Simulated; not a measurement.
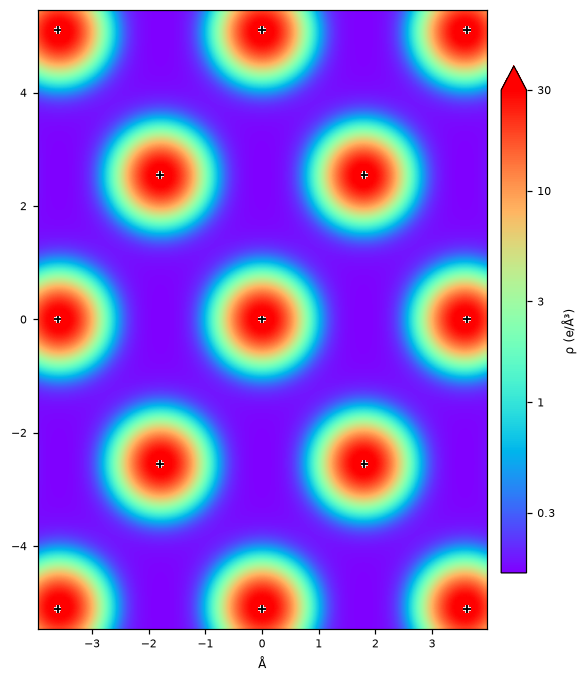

The valence charge density (pseudo) on a plane through atoms (crosses mark nuclei in the plane).

The calculation used an electronic-structure code, Kohn-Sham DFT of a periodic cell, PBE, built-in PAW.

Candidates:
A. BN, a = 3.62 Å, b = 3.62 Å, c = 3.62 Å, α = 90.00°, β = 90.00°, γ = 90.00°. Space group F-43m; a cell that goes back to a database of computed crystals (as listed there, or changed since), not necessarily the ambient phase.
B. Ge, a = 2.79 Å, b = 5.20 Å, c = 2.70 Å, α = 90.00°, β = 90.00°, γ = 90.00°. Space group Cmmm; a cell that goes back to a database of computed crystals (as listed there, or changed since), not necessarily the ambient phase.
C. Hf, a = 3.61 Å, b = 3.61 Å, c = 3.61 Å, α = 90.00°, β = 90.00°, γ = 90.00°. Space group Im-3m; computed pressure about −5 GPa in this cell.

Which candidate gave the map?

Candidate C: Hf on the (110) plane of the conventional cell, which holds Hf. Hf–Hf (3.13 Å): ρ at the midpoint is about 0.18 e/Å³.

Wall time of the runs: PBE single point (2 runs), 0.97 to 2 s each; PBE cell relaxation (2 atoms), 2.8 s. They ran on 2 threads of Arm Neoverse V1. The times give a sense of scale, and aren't a controlled comparison. The hosts were shared, and the program was a development build.
